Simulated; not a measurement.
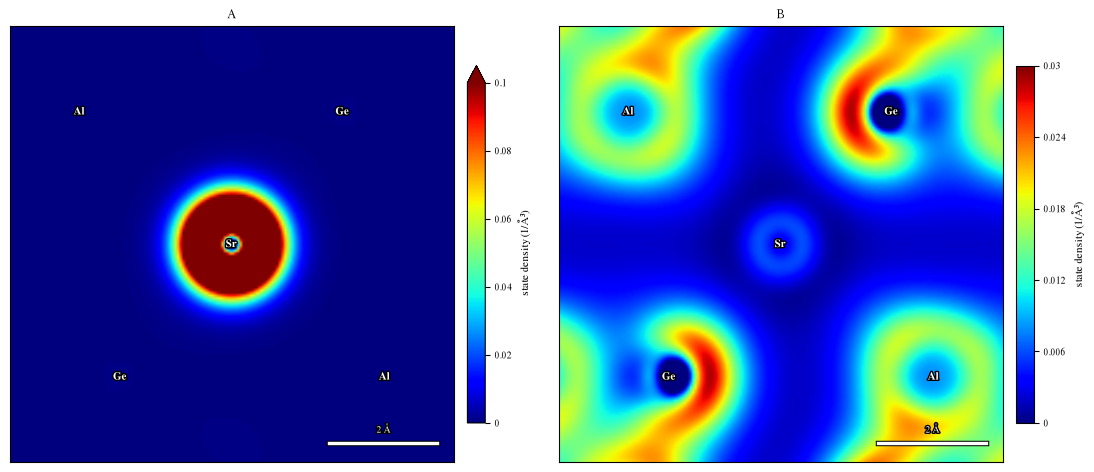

SrAl₂Ge₂: densities of the states in two energy windows, on the (110) plane of the conventional cell.

Space group P-3m1. The cell comes from a database of computed structures, not from a measurement.

Computed with DFT r2SCAN, scalar-relativistic, plane waves, PAW.

Core electrons are frozen (PAW), so the fields are smoothed inside the atomic spheres.

```
Sr Al Ge
1.0
     4.22796    0.00000    0.00000
    -2.11398    3.66152    0.00000
     0.00000    0.00000    7.47074
Sr Al Ge
1 2 2
Cartesian
  0.0000 0.0000 0.0000
  2.1140 1.2205 2.8099
  0.0000 2.4410 4.6608
  2.1140 1.2205 5.4234
  0.0000 2.4410 2.0474
```

The windows, about the Fermi level, are −18.48 to −18.21 eV and −6.1 to −4.1 eV. Which panel shows which?

Panel A: −18.48 to −18.21 eV, a separate group of bands (semicore or deep states), mainly Sr 4p (over 95 %).
Panel B: −6.1 to −4.1 eV, the lower third of the occupied valence band, mainly Ge 4p (45 %), Al 3s (25 %) and Al 3p (15 %).
The characters are Löwdin shares on a minimal set of atomic orbitals. At the bottom of an sp band the diffuse p orbitals of such a set take a share of s-like charge between the atoms, so the p share there is overstated.

Timing: of two timed runs behind this (inputs of 5 atoms), the shorter needed 27 s of wall time and the longer 69 s, on 2 threads of Arm Neoverse N1. Launch command: `dft run input.yaml --threads 2 --pin off --max-ram 4096MiB --backend cpu --events-out ev --progress --plain --runs-dir out`. The hosts were shared with other jobs. The program was a development build.
